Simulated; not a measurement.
# Geometry relaxation, with input and output: CsH$_{3}$O$_{2}$ (part 2 of 2)

The same run, continued: CsH$_{3}$O$_{2}$ (I4₁/amd, 12 atoms in the cell); DFT with PBE, PAW plane waves, no spin polarisation; cutoff 420 eV, 5×5×5 k-mesh, Fermi–Dirac smearing. The structure derives from an entry of the Crystallography Open Database.

Geometry of the input (Å; fractional positions):
```
0.0000  4.4164  0.0000
4.4164  0.0000  0.0000
2.2082  2.2082  -7.7953
Cs 0.8750  0.1250  0.7500
Cs 0.1250  0.8750  0.2500
O  0.7060  0.4560  0.0880
O  0.4560  0.7060  0.5880
O  0.2940  0.5440  0.9120
O  0.5440  0.2940  0.4120
H  0.6250  0.3750  0.2500
H  0.3750  0.6250  0.7500
H  0.5000  0.5000  0.0000
H  0.5000  -0.0000  0.5000
H  0.0000  0.5000  0.0000
H  0.5000  0.5000  0.5000
```

**Output, continued**
```
--- Forces (eV/Å), atoms counted from 1 ---
  atom   1  Cs     0.00000000     0.00000000     0.00000000
  atom   2  Cs     0.00000000     0.00000000     0.00000000
  atom   3  O      0.00000000     0.00000000     0.00021590
  atom   4  O      0.00000000     0.00000000     0.00021590
  atom   5  O      0.00000000     0.00000000    -0.00021590
  atom   6  O      0.00000000     0.00000000    -0.00021590
  atom   7  H      0.00000000     0.00000000    -0.00000000
  atom   8  H      0.00000000     0.00000000    -0.00000000
  atom   9  H     -0.00000000    -0.00000000     0.00000000
  atom  10  H      0.00000000     0.00000000    -0.00000000
  atom  11  H     -0.00000000    -0.00000000    -0.00000000
  atom  12  H      0.00000000     0.00000000     0.00000000
  max |Σ_I F_I| component: 6.90e-17 eV/Å
--- Stress (GPa, compression-positive) ---
       -4.255280       0.000000       0.000000
        0.000000      -4.255280       0.000000
        0.000000       0.000000     -10.407343
  P = ⅓ Tr σ = -6.3060 GPa (-63.060 kbar)
--- Band table (eV; the first three rows and the last of 18) ---
  k-point 0: bands = ["-16.6527", "-16.5355", "-14.3440", "-13.7994", "-12.9592", "-11.9705", "-3.6047", "-3.5390", "-3.5390", "-3.2547", "-3.2547", "-3.1623", "-2.7979", "-2.3732", "-2.3732", "-1.2805", "0.9972", "2.2277", "2.2277", "2.6020", "2.8665", "2.8665", "3.1801", "3.1801", "7.5855", "8.8174", "8.9586", "9.4607", "9.7354", "11.6511", "11.6511", "11.7924", "11.8864", "12.5663", "12.5663", "12.7095"]
  k-point 1: bands = ["-16.6415", "-16.5467", "-14.3130", "-13.8967", "-12.8212", "-12.0456", "-3.5869", "-3.5647", "-3.5647", "-3.2845", "-3.2178", "-3.2178", "-2.5925", "-2.3835", "-2.3835", "-1.4384", "1.1738", "2.2298", "2.2298", "2.4439", "2.8097", "2.8097", "3.2334", "3.2334", "7.8510", "8.6582", "8.6846", "9.4759", "10.1518", "11.4077", "11.6027", "11.6027", "11.9459", "12.6013", "12.7277", "12.7277"]
  k-point 2: bands = ["-16.6122", "-16.5759", "-14.2205", "-14.0721", "-12.5375", "-12.2519", "-3.5978", "-3.5978", "-3.5317", "-3.4326", "-3.1655", "-3.1655", "-2.4012", "-2.4012", "-2.2154", "-1.8003", "1.5849", "2.0549", "2.2339", "2.2339", "2.7387", "2.7387", "3.2983", "3.2983", "8.3779", "8.4357", "8.5769", "9.2269", "10.6567", "10.9140", "11.5403", "11.5403", "12.1151", "12.3596", "13.0183", "13.0183"]
  k-point 17: bands = ["-16.5038", "-16.4847", "-13.9897", "-13.5328", "-13.2409", "-12.6912", "-4.0407", "-3.8363", "-3.7889", "-3.6900", "-3.4099", "-3.1977", "-2.8305", "-2.5068", "-1.3652", "-0.4036", "0.3323", "1.6007", "2.2391", "2.6155", "2.6761", "2.6956", "3.0513", "3.2244", "9.7453", "9.9810", "10.0479", "10.7786", "10.8243", "10.9505", "12.1466", "12.3171", "12.3400", "12.3520", "12.9586", "13.3764"]
--- Relaxed structure (5 steps of the walk, 5 accepted, 0 SCFs on fresh bases) ---
  F+E_penalty+E_count = -13709.70275508 eV   max|allowed force component| = 2.159e-4 eV/Å
  atoms:
    - { symbol: Cs, position: [0.8749999999999999, 0.12500000000000006, 0.7499999999999998] }
    - { symbol: Cs, position: [0.125, 0.8749999999999999, 0.24999999999999994] }
    - { symbol: O, position: [0.7076519543462381, 0.45765195434623807, 0.0846960913075237] }
    - { symbol: O, position: [0.4576519543462381, 0.7076519543462381, 0.5846960913075235] }
    - { symbol: O, position: [0.2923480456537618, 0.5423480456537618, 0.9153039086924761] }
    - { symbol: O, position: [0.5423480456537618, 0.2923480456537619, 0.41530390869247613] }
    - { symbol: H, position: [0.6249999999999999, 0.375, 0.24999999999999994] }
    - { symbol: H, position: [0.375, 0.625, 0.7499999999999998] }
    - { symbol: H, position: [0.49999999999999994, 0.49999999999999994, 0.0] }
    - { symbol: H, position: [0.49999999999999994, 2.7755575615628914e-17, 0.4999999999999999] }
    - { symbol: H, position: [-1.4536309901151278e-35, 0.49999999999999994, 0.0] }
    - { symbol: H, position: [0.49999999999999994, 0.49999999999999994, 0.4999999999999999] }
--- Löwdin populations: 12 sites ---
  site symbol       q [e]
     0     Cs      8.0996
     1     Cs      8.0996
     2      O      6.8218
     3      O      6.8218
     4      O      6.8218
     5      O      6.8218
     6      H      0.6948
     7      H      0.6948
     8      H      0.6938
     9      H      0.6938
    10      H      0.6938
    11      H      0.6938
  spilling = 0.007261 (of n_electrons = 48.000000)
--- Bader charges: 12 sites ---
  site symbol  charge [e]  shift [e]
     0     Cs      0.8632     0.0000
     1     Cs      0.8632     0.0000
     2      O     -1.2948     0.0078
     3      O     -1.2948     0.0078
     4      O     -1.2948     0.0078
     5      O     -1.2948     0.0078
     6      H      0.5748     0.0052
     7      H      0.5748     0.0052
     8      H      0.5758     0.0052
     9      H      0.5758     0.0052
    10      H      0.5759     0.0052
    11      H      0.5758     0.0052
  estimated error of the sums over rays = 2.1e-4 e
```

**Trajectory as extended XYZ (Å, eV, eV/Å), 5 frames, from step=1 to step=5**
```
12
Lattice="0.0000 4.4164 0.0000 4.4164 0.0000 0.0000 2.2082 2.2082 -7.7953" Properties=species:S:1:pos:R:3:forces:R:3 step=1 energy=-13709.67194
Cs    2.2082    5.5205   -5.8464    0.0000   0.0000   0.0000
Cs    4.4164    1.1041   -1.9488    0.0000   0.0000   0.0000
O     2.2082    3.3123   -0.6860    0.0000   0.0000   0.6081
O     4.4164    3.3123   -4.5836    0.0000   0.0000   0.6081
O     4.4164    3.3123   -7.1093    0.0000   0.0000  -0.6081
O     2.2082    3.3123   -3.2116    0.0000   0.0000  -0.6081
H     2.2082    3.3123   -1.9488    0.0000   0.0000   0.0000
H     4.4164    3.3123   -5.8464    0.0000   0.0000   0.0000
H     2.2082    2.2082    0.0000    0.0000   0.0000   0.0000
H     1.1041    3.3123   -3.8976    0.0000   0.0000   0.0000
H     2.2082    0.0000    0.0000    0.0000   0.0000   0.0000
H     3.3123    3.3123   -3.8976    0.0000   0.0000   0.0000
12
Lattice="0.0000 4.4164 0.0000 4.4164 0.0000 0.0000 2.2082 2.2082 -7.7953" Properties=species:S:1:pos:R:3:forces:R:3 step=2 energy=-13709.69546
Cs    2.2082    5.5205   -5.8464    0.0000   0.0000   0.0000
Cs    4.4164    1.1041   -1.9488    0.0000   0.0000   0.0000
O     2.2082    3.3123   -0.6729    0.0000   0.0000   0.2902
O     4.4164    3.3123   -4.5705    0.0000   0.0000   0.2902
O     4.4164    3.3123   -7.1224    0.0000   0.0000  -0.2902
O     2.2082    3.3123   -3.2248    0.0000   0.0000  -0.2902
H     2.2082    3.3123   -1.9488    0.0000   0.0000   0.0000
H     4.4164    3.3123   -5.8464    0.0000   0.0000   0.0000
H     2.2082    2.2082    0.0000    0.0000   0.0000   0.0000
H     1.1041    3.3123   -3.8976    0.0000   0.0000   0.0000
H     2.2082    0.0000    0.0000    0.0000   0.0000   0.0000
H     3.3123    3.3123   -3.8976    0.0000   0.0000   0.0000
12
Lattice="0.0000 4.4164 0.0000 4.4164 0.0000 0.0000 2.2082 2.2082 -7.7953" Properties=species:S:1:pos:R:3:forces:R:3 step=3 energy=-13709.70274
Cs    2.2082    5.5205   -5.8464    0.0000   0.0000   0.0000
Cs    4.4164    1.1041   -1.9488    0.0000   0.0000   0.0000
O     2.2082    3.3123   -0.6607    0.0000   0.0000   0.0115
O     4.4164    3.3123   -4.5584    0.0000   0.0000   0.0115
O     4.4164    3.3123   -7.1345    0.0000   0.0000  -0.0115
O     2.2082    3.3123   -3.2369    0.0000   0.0000  -0.0115
H     2.2082    3.3123   -1.9488    0.0000   0.0000   0.0000
H     4.4164    3.3123   -5.8464    0.0000   0.0000   0.0000
H     2.2082    2.2082    0.0000    0.0000   0.0000   0.0000
H     1.1041    3.3123   -3.8976    0.0000   0.0000   0.0000
H     2.2082    0.0000    0.0000    0.0000   0.0000   0.0000
H     3.3123    3.3123   -3.8976    0.0000   0.0000   0.0000
12
Lattice="0.0000 4.4164 0.0000 4.4164 0.0000 0.0000 2.2082 2.2082 -7.7953" Properties=species:S:1:pos:R:3:forces:R:3 step=4 energy=-13709.70274
Cs    2.2082    5.5205   -5.8464    0.0000   0.0000   0.0000
Cs    4.4164    1.1041   -1.9488    0.0000   0.0000   0.0000
O     2.2082    3.3123   -0.6607    0.0000   0.0000   0.0117
O     4.4164    3.3123   -4.5584    0.0000   0.0000   0.0117
O     4.4164    3.3123   -7.1345    0.0000   0.0000  -0.0117
O     2.2082    3.3123   -3.2369    0.0000   0.0000  -0.0117
H     2.2082    3.3123   -1.9488    0.0000   0.0000   0.0000
H     4.4164    3.3123   -5.8464    0.0000   0.0000   0.0000
H     2.2082    2.2082    0.0000    0.0000   0.0000   0.0000
H     1.1041    3.3123   -3.8976    0.0000   0.0000   0.0000
H     2.2082    0.0000    0.0000    0.0000   0.0000   0.0000
H     3.3123    3.3123   -3.8976    0.0000   0.0000   0.0000
12
Lattice="0.0000 4.4164 0.0000 4.4164 0.0000 0.0000 2.2082 2.2082 -7.7953" Properties=species:S:1:pos:R:3:forces:R:3 step=5 energy=-13709.70276
Cs    2.2082    5.5205   -5.8464    0.0000   0.0000   0.0000
Cs    4.4164    1.1041   -1.9488    0.0000   0.0000   0.0000
O     2.2082    3.3123   -0.6602    0.0000   0.0000   0.0002
O     4.4164    3.3123   -4.5579    0.0000   0.0000   0.0002
O     4.4164    3.3123   -7.1350    0.0000   0.0000  -0.0002
O     2.2082    3.3123   -3.2374    0.0000   0.0000  -0.0002
H     2.2082    3.3123   -1.9488    0.0000   0.0000   0.0000
H     4.4164    3.3123   -5.8464    0.0000   0.0000   0.0000
H     2.2082    2.2082    0.0000    0.0000   0.0000   0.0000
H     1.1041    3.3123   -3.8976    0.0000   0.0000   0.0000
H     2.2082    0.0000    0.0000    0.0000   0.0000   0.0000
H     3.3123    3.3123   -3.8976    0.0000   0.0000   0.0000
```

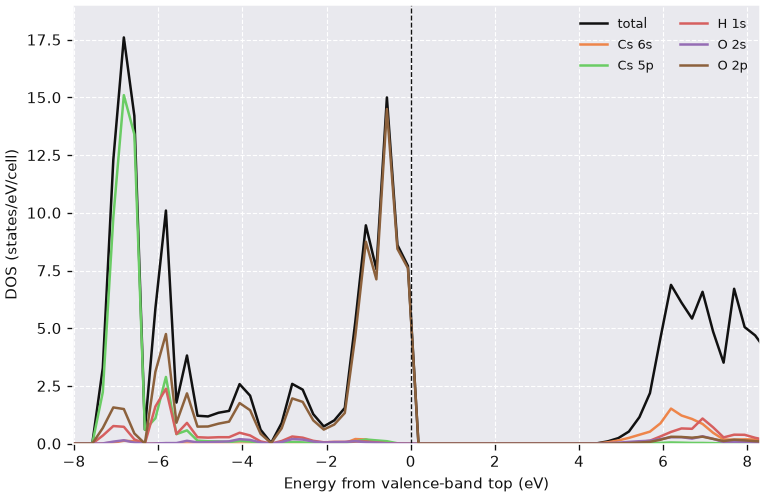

Fig. 1: Density of states (projected on Löwdin-orthogonalised atomic shells), with energies from the valence-band top. There is a gap of 4.29 eV on the k-point mesh.

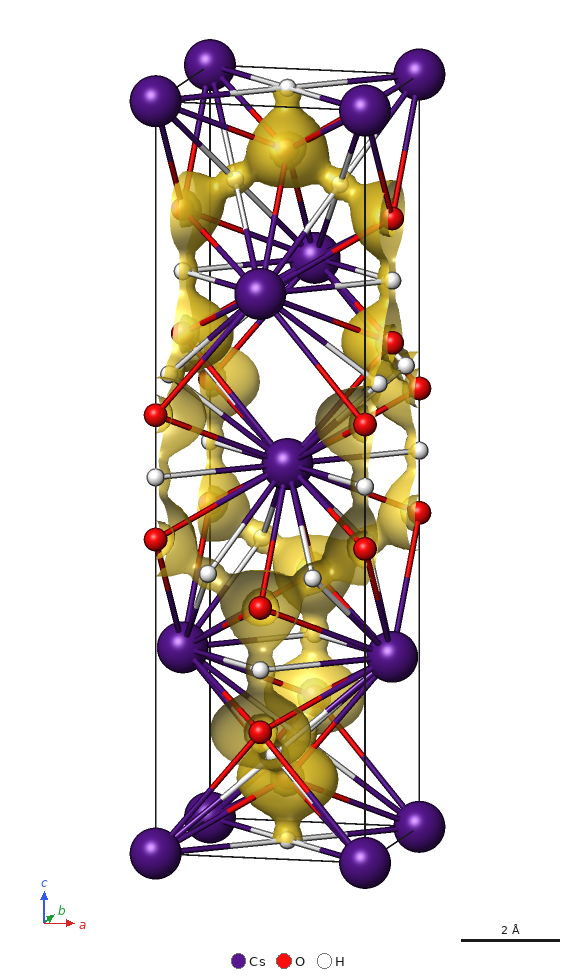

Fig. 2: Isosurface of the ELF at 0.7 (yellow), seen slightly off an axis. Only the valence region is drawn (cores and ρ < 0.01 e/Å³ removed). Sticks mark near contacts. The outline is the cell set on symmetry axes. Along the contacts the grid gives the following. Cs–H (3.12 Å): the ELF is about 0.20 at the midpoint and 0 at its lowest between the atoms. Core electrons are frozen (PAW), so the fields are smoothed inside the atomic spheres.

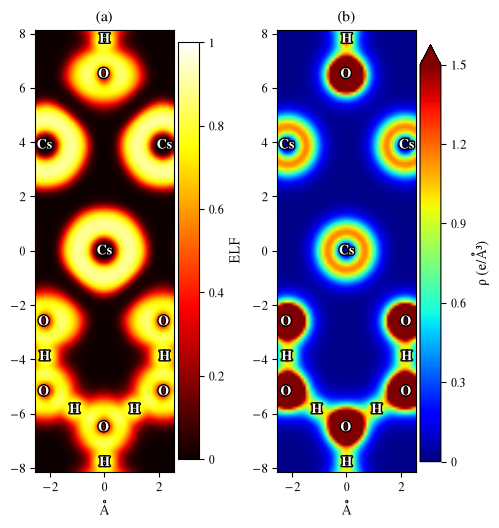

Fig. 3: (a) ELF; (b) valence electron density on the (010) plane of the conventional cell. Atoms in the plane: Cs, O and H. Away from the nuclei the density in this plane falls to 0.01 e/Å³ at its lowest. The strong features right at Cs lie inside the PAW spheres (semicore, d or f shells) and say nothing about bonding.

Timing: the run behind this (12 atoms in its input) took 46 s of wall time on 2 threads of Arm Neoverse V2. Command: `dft run input.yaml --threads 2 --pin off --max-ram 3584MiB --backend cpu --events-out ev --progress --plain --runs-dir out`. The host was shared, so the time is rough. The program was a development build.
